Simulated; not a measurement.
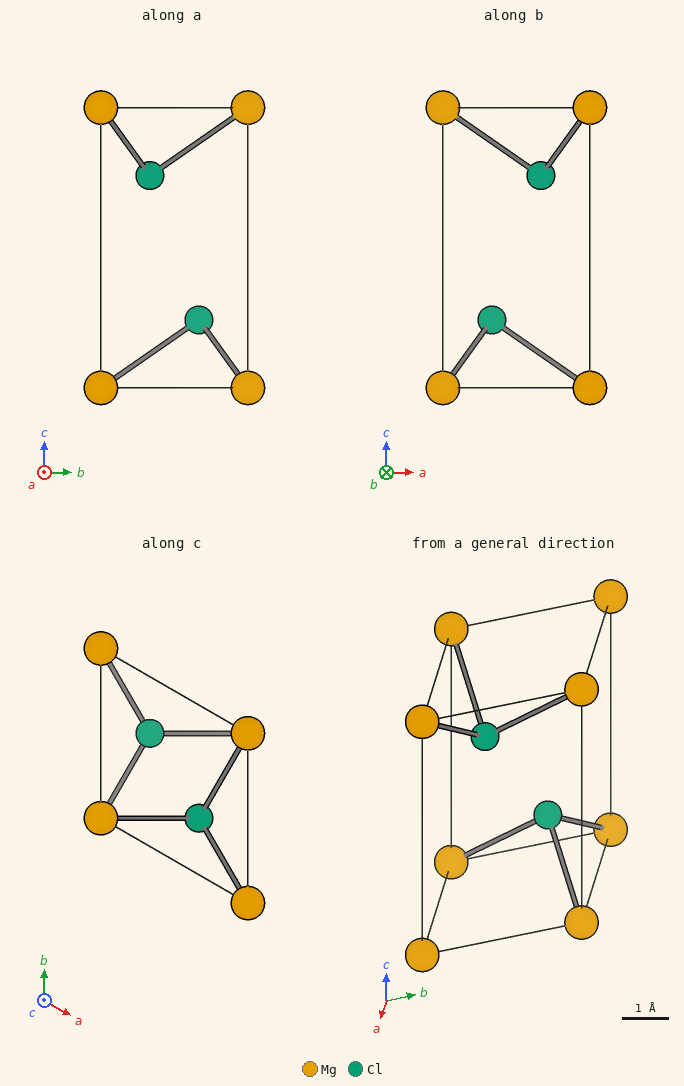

Drawn in the ball-and-stick manner and seen along the a axis, along the b axis, along the c axis and from a general direction. Thin lines show the conventional unit cell, with boundary atoms drawn in all their periodic places.

Edges and angles: a = 3.763 Å, b = 3.763 Å, c = 6.215 Å, α = 90.00°, β = 90.00°, γ = 120.00°.

Sticks join Cl–Mg up to 3.16 Å (cut-off distances).

### What is the chemical formula?

MgCl₂. The cell holds 1 Mg, 2 Cl, counting shared atoms by their share.

### Determine the space group.

P-3m1 (No. 164), with Mg on 1a and Cl on 2d.

### Identify the structure type.

Cadmium iodide (CdI₂, 1T) type.

### What extended units do the bonds make?

The contacts within bonding distance build MgCl2 layers parallel to (001).

The structure was taken from a structure as deposited in the Crystallography Open Database. The cell was then strained or its atoms displaced on purpose. A calculation with the program used it as input.

At this level of theory the cell isn't at rest (stretched, at -6 GPa and forces up to 1.0 eV/Å), so its distances can differ from those at equilibrium, the more so the softer the solid.

The PBEsol single point behind this (3 atoms in its input) needed 8.3 s on one thread (processor not recorded). Launch command: `dft run input.yaml --threads 1 --pin off --max-ram 1331MiB --backend cpu --events-out ev --progress --plain --runs-dir out`. The program was a development build.
